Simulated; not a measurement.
## Run report: Mg$_{2}$Si, geometry relaxation (part 3 of 3)

The same run, continued: Mg$_{2}$Si (slab, 18 atoms in the cell); DFT PBE+D3(BJ), scalar-relativistic, plane waves, PAW, no spin polarisation; cutoff 420 eV, 2×3×1 k-mesh, Gaussian smearing of 0.05 eV. The structure derives from an entry of the Crystallography Open Database. The input holds or restrains some coordinates. It belongs to a series of runs on one base structure; here: clean slab, lower planes held.

Geometry of the input (Å; fractional positions):
```
8.8723  0.0000  0.0000
0.0000  6.2737  0.0000
0.0000  0.0000  20.4362
Mg 0.5000  0.7500  0.3915
Mg 0.0000  0.7500  0.3915
Mg 0.5000  0.2500  0.3915
Mg 0.0000  0.2500  0.3915
Si 0.2500  0.5000  0.3915
Si 0.7500  0.5000  0.3915
Mg 0.7500  0.2500  0.5000
Mg 0.2500  0.2500  0.5000
Mg 0.7500  0.7500  0.5000
Mg 0.2500  0.7500  0.5000
Si 0.5000  0.0000  0.5000
Si 0.0000  0.0000  0.5000
Mg 0.0000  0.7500  0.6085
Mg 0.5000  0.7500  0.6085
Mg 0.0000  0.2500  0.6085
Mg 0.5000  0.2500  0.6085
Si 0.7500  0.5000  0.6085
Si 0.2500  0.5000  0.6085
```

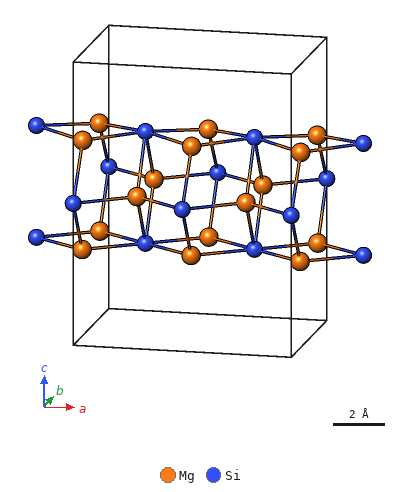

Figure 1. The geometry at step 3 of the log (ball-and-stick view of the cell of the calculation, with the vacuum cut short, seen slightly off an axis; bonded neighbours outside the cell are drawn too).

## Output, continued
```
  k-point 3: bands = ["-76.7804", "-76.7804", "-76.7797", "-76.7797", "-76.7648", "-76.7648", "-76.7634", "-76.7634", "-76.2407", "-76.2407", "-76.2396", "-76.2396", "-43.5817", "-43.5817", "-43.5785", "-43.5785", "-43.5735", "-43.5735", "-43.5660", "-43.5660", "-43.5227", "-43.5227", "-43.5148", "-43.5148", "-43.5099", "-43.5099", "-43.5048", "-43.5048", "-43.5038", "-43.5038", "-43.4970", "-43.4970", "-43.4832", "-43.4832", "-43.4812", "-43.4812", "-43.0029", "-43.0029", "-43.0015", "-43.0015", "-43.0014", "-43.0014", "-42.9869", "-42.9869", "-42.9859", "-42.9859", "-42.9852", "-42.9852", "-8.7201", "-8.7201", "-7.9446", "-7.9446", "-7.7162", "-7.7162", "-4.2741", "-4.2741", "-4.1883", "-4.1883", "-3.5820", "-3.5820", "-3.2343", "-3.2343", "-2.9539", "-2.9539", "-2.0445", "-2.0445", "-1.5997", "-1.5997", "-1.4156", "-1.4156", "-1.1012", "-1.1012", "-0.2995", "-0.2995", "0.7033", "0.7033", "1.3201", "1.3201", "1.7451", "1.7451", "2.3383", "2.3383", "2.7577", "2.7577", "2.8668", "2.8668", "2.9456", "2.9456", "3.2540", "3.2540"]
--- Relaxed structure (4 steps of the walk, 4 accepted, 0 SCFs on fresh bases) ---
  F+E_penalty+E_count = -26900.51220376 eV   max|allowed force component| = 2.461e-2 eV/Å
  atoms:
    - { symbol: Mg, position: [0.49999999999999994, 0.7499999999999998, 0.3914631369999999] }
    - { symbol: Mg, position: [0.0, 0.7499999999999998, 0.3914631369999999] }
    - { symbol: Mg, position: [0.49999999999999994, 0.24999999999999994, 0.3914631369999999] }
    - { symbol: Mg, position: [0.0, 0.24999999999999994, 0.3914631369999999] }
    - { symbol: Si, position: [0.24999999999999997, 0.4999999999999999, 0.3914631369999999] }
    - { symbol: Si, position: [0.7499999999999999, 0.4999999999999999, 0.3914631369999999] }
    - { symbol: Mg, position: [0.7499999999999999, 0.2621336457808909, 0.5022128025957964] }
    - { symbol: Mg, position: [0.24999999999999997, 0.2621336457808909, 0.5022128025957964] }
    - { symbol: Mg, position: [0.7499999999999999, 0.7378663542191088, 0.5022128025957964] }
    - { symbol: Mg, position: [0.24999999999999997, 0.7378663542191088, 0.5022128025957964] }
    - { symbol: Si, position: [0.49999999999999994, 3.3489883629926584e-19, 0.501852062605235] }
    - { symbol: Si, position: [3.364618374004592e-34, 3.3489883629926584e-19, 0.501852062605235] }
    - { symbol: Mg, position: [5.318267752458871e-34, 0.7341746620196766, 0.6083774253012589] }
    - { symbol: Mg, position: [0.49999999999999994, 0.7341746620196766, 0.6083774253012589] }
    - { symbol: Mg, position: [-2.1707215316158658e-35, 0.2658253379803232, 0.6083774253012589] }
    - { symbol: Mg, position: [0.49999999999999994, 0.2658253379803232, 0.6083774253012589] }
    - { symbol: Si, position: [0.7499999999999999, 0.4999999999999999, 0.6154571104312482] }
    - { symbol: Si, position: [0.24999999999999997, 0.4999999999999999, 0.6154571104312482] }
```

## Trajectory as extended XYZ (Å, eV, eV/Å), 4 frames, from step=1 to step=4
```
18
Lattice="8.8723 0.0000 0.0000 0.0000 6.2737 0.0000 0.0000 0.0000 20.4362" Properties=species:S:1:pos:R:3:forces:R:3 step=1 energy=-26900.32366
Mg    4.4362    4.7052    8.0000    0.0000  -0.5079  -0.0416
Mg    0.0000    4.7052    8.0000    0.0000  -0.5079  -0.0416
Mg    4.4362    1.5684    8.0000    0.0000   0.5079  -0.0416
Mg    0.0000    1.5684    8.0000    0.0000   0.5079  -0.0416
Si    2.2181    3.1368    8.0000    0.0000   0.0000  -0.2271
Si    6.6542    3.1368    8.0000    0.0000   0.0000  -0.2271
Mg    6.6542    1.5684   10.2181    0.0000   0.3578   0.0000
Mg    2.2181    1.5684   10.2181    0.0000   0.3578   0.0000
Mg    6.6542    4.7052   10.2181    0.0000  -0.3578   0.0000
Mg    2.2181    4.7052   10.2181    0.0000  -0.3578   0.0000
Si    4.4362    0.0000   10.2181    0.0000   0.0000   0.0000
Si    0.0000    0.0000   10.2181    0.0000   0.0000   0.0000
Mg    0.0000    4.7052   12.4362    0.0000  -0.5079   0.0416
Mg    4.4362    4.7052   12.4362    0.0000  -0.5079   0.0416
Mg    0.0000    1.5684   12.4362    0.0000   0.5079   0.0416
Mg    4.4362    1.5684   12.4362    0.0000   0.5079   0.0416
Si    6.6542    3.1368   12.4362    0.0000   0.0000   0.2271
Si    2.2181    3.1368   12.4362    0.0000   0.0000   0.2271
18
Lattice="8.8723 0.0000 0.0000 0.0000 6.2737 0.0000 0.0000 0.0000 20.4362" Properties=species:S:1:pos:R:3:forces:R:3 step=2 energy=-26900.42379
Mg    4.4362    4.7052    8.0000    0.0000  -0.5415   0.2348
Mg    0.0000    4.7052    8.0000    0.0000  -0.5415   0.2348
Mg    4.4362    1.5684    8.0000    0.0000   0.5415   0.2348
Mg    0.0000    1.5684    8.0000    0.0000   0.5415   0.2348
Si    2.2181    3.1368    8.0000    0.0000   0.0000  -0.1928
Si    6.6542    3.1368    8.0000    0.0000   0.0000  -0.1928
Mg    6.6542    1.7011   10.3005    0.0000  -0.3716  -0.0726
Mg    2.2181    1.7011   10.3005    0.0000  -0.3716  -0.0726
Mg    6.6542    4.5726   10.3005    0.0000   0.3716  -0.0726
Mg    2.2181    4.5726   10.3005    0.0000   0.3716  -0.0726
Si    4.4362    0.0000   10.2887    0.0000   0.0000   0.0439
Si    0.0000    0.0000   10.2887    0.0000   0.0000   0.0439
Mg    0.0000    4.5572   12.4868    0.0000   0.3544  -0.1365
Mg    4.4362    4.5572   12.4868    0.0000   0.3544  -0.1365
Mg    0.0000    1.7164   12.4868    0.0000  -0.3544  -0.1365
Mg    4.4362    1.7164   12.4868    0.0000  -0.3544  -0.1365
Si    6.6542    3.1368   12.6302    0.0000   0.0000   0.0964
Si    2.2181    3.1368   12.6302    0.0000   0.0000   0.0964
18
Lattice="8.8723 0.0000 0.0000 0.0000 6.2737 0.0000 0.0000 0.0000 20.4362" Properties=species:S:1:pos:R:3:forces:R:3 step=3 energy=-26900.51099
Mg    4.4362    4.7052    8.0000    0.0000  -0.5283   0.1141
Mg    0.0000    4.7052    8.0000    0.0000  -0.5283   0.1141
Mg    4.4362    1.5684    8.0000    0.0000   0.5283   0.1141
Mg    0.0000    1.5684    8.0000    0.0000   0.5283   0.1141
Si    2.2181    3.1368    8.0000    0.0000   0.0000  -0.2250
Si    6.6542    3.1368    8.0000    0.0000   0.0000  -0.2250
Mg    6.6542    1.6432   10.2642    0.0000  -0.0036  -0.0338
Mg    2.2181    1.6432   10.2642    0.0000  -0.0036  -0.0338
Mg    6.6542    4.6305   10.2642    0.0000   0.0036  -0.0338
Mg    2.2181    4.6305   10.2642    0.0000   0.0036  -0.0338
Si    4.4362    0.0000   10.2553    0.0000   0.0000   0.0092
Si    0.0000    0.0000   10.2553    0.0000   0.0000   0.0092
Mg    0.0000    4.6017   12.4305    0.0000   0.0265  -0.0060
Mg    4.4362    4.6017   12.4305    0.0000   0.0265  -0.0060
Mg    0.0000    1.6719   12.4305    0.0000  -0.0265  -0.0060
Mg    4.4362    1.6719   12.4305    0.0000  -0.0265  -0.0060
Si    6.6542    3.1368   12.5668    0.0000   0.0000   0.0667
Si    2.2181    3.1368   12.5668    0.0000   0.0000   0.0667
18
Lattice="8.8723 0.0000 0.0000 0.0000 6.2737 0.0000 0.0000 0.0000 20.4362" Properties=species:S:1:pos:R:3:forces:R:3 step=4 energy=-26900.51220
Mg    4.4362    4.7052    8.0000    0.0000  -0.5258   0.1142
Mg    0.0000    4.7052    8.0000    0.0000  -0.5258   0.1142
Mg    4.4362    1.5684    8.0000    0.0000   0.5258   0.1142
Mg    0.0000    1.5684    8.0000    0.0000   0.5258   0.1142
Si    2.2181    3.1368    8.0000    0.0000   0.0000  -0.2283
Si    6.6542    3.1368    8.0000    0.0000   0.0000  -0.2283
Mg    6.6542    1.6445   10.2633    0.0000  -0.0055  -0.0110
Mg    2.2181    1.6445   10.2633    0.0000  -0.0055  -0.0110
Mg    6.6542    4.6291   10.2633    0.0000   0.0055  -0.0110
Mg    2.2181    4.6291   10.2633    0.0000   0.0055  -0.0110
Si    4.4362    0.0000   10.2559    0.0000   0.0000   0.0039
Si    0.0000    0.0000   10.2559    0.0000   0.0000   0.0039
Mg    0.0000    4.6060   12.4329    0.0000  -0.0019  -0.0033
Mg    4.4362    4.6060   12.4329    0.0000  -0.0019  -0.0033
Mg    0.0000    1.6677   12.4329    0.0000   0.0019  -0.0033
Mg    4.4362    1.6677   12.4329    0.0000   0.0019  -0.0033
Si    6.6542    3.1368   12.5776    0.0000   0.0000   0.0246
Si    2.2181    3.1368   12.5776    0.0000   0.0000   0.0246
```

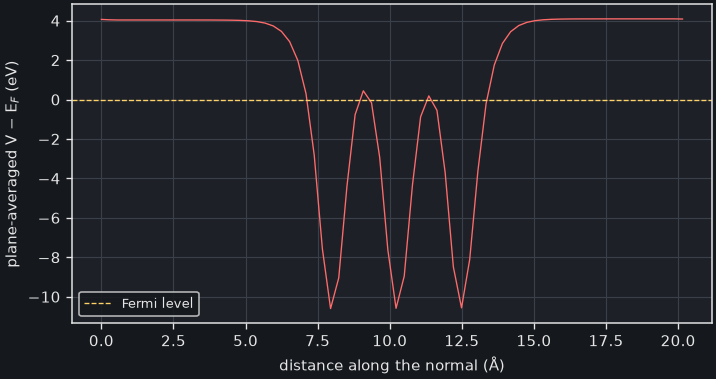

Figure 2. Plane average of the electrostatic potential energy of an electron across the cell, from the Fermi level. The vacuum level lies 4.09 eV above the Fermi level on the upper side and 4.04 eV on the lower.

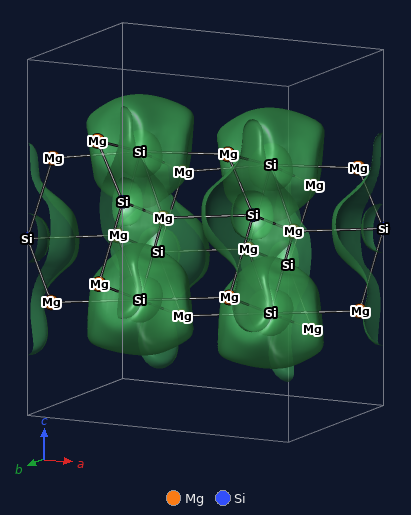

Figure 3. Isosurface of the electron localisation function at 0.65 (green), seen at an oblique angle. Core shells and regions of very low density are left out. Sticks mark near contacts. Counts are for one cell; the picture repeats the cell along the surface. Along the contacts the grid gives the following. Mg–Si (2.66 Å): the ELF is about 0.80 at the midpoint (no shared pair; the contact is polar). Mg–Si (2.71 Å): the ELF is about 0.75 at the midpoint (a polar contact without a shared pair, in a metal). The fields are those of the smooth PAW valence density.

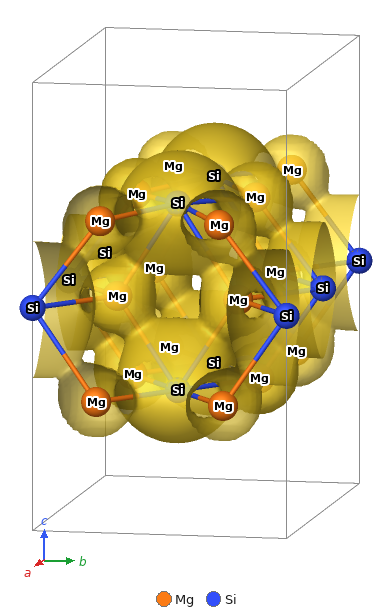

Figure 4. Isosurface of the valence electron density at 0.15 e/Å³ (yellow), seen slightly off an axis. Sticks mark near contacts. At this value the density is joined into sheets; it holds about 85 % of the electrons treated as valence (semicore included). On the grid the lowest density along these lines, outside the cores, is 0.2 e/Å³ (Mg–Si, 2.66 Å), 0.18 e/Å³ (Mg–Si, 2.71 Å) and 0.18 e/Å³ (Mg–Si, 2.75 Å).

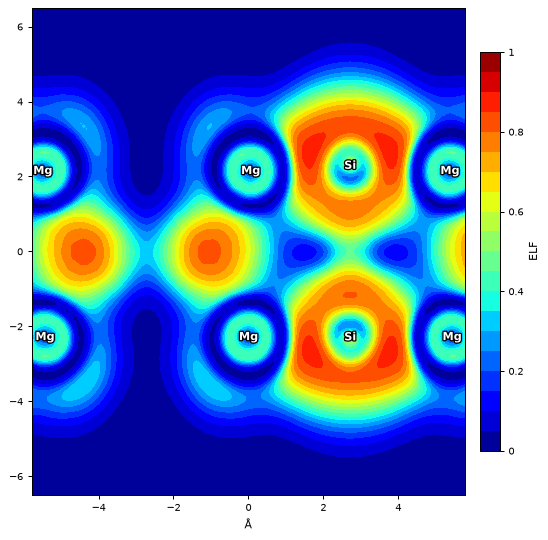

Figure 5. Electron localisation function on the (110) plane of the calculation cell, a cut from vacuum to vacuum. The section cuts through Mg and Si sites. Mg–Si (2.66 Å): the ELF is about 0.80 at the midpoint; no shared pair; the contact is polar. Mg–Si (2.72 Å): the ELF is about 0.80 at the midpoint (no shared pair; the contact is polar).

## Key numbers

| quantity | value |
| --- | --- |
| outcome | converged under the restraints of the input |
| electrons treated | 144 |
| free energy | −26900.5122 eV |
| work function, top face | 4.09 eV |
| work function, bottom face | 4.04 eV |
| Fermi energy | −0.675 eV |
| gap on the k-point mesh | none (metallic) |
| final volume | 1137.51 Å³ |
| work function (upper face) | 4.09 eV |
| largest force (length of the vector) at the end, held atoms and coordinates included | 0.538 eV/Å |
| hardware | 4 threads of AMD EPYC (Zen 5), 16 GiB of memory available, shared host |
| wall time | 18 s (CPU time 59 s) |
| peak memory | 1.8 GiB |

The program warns: the exchange-correlation potential is rough where the density is thin.
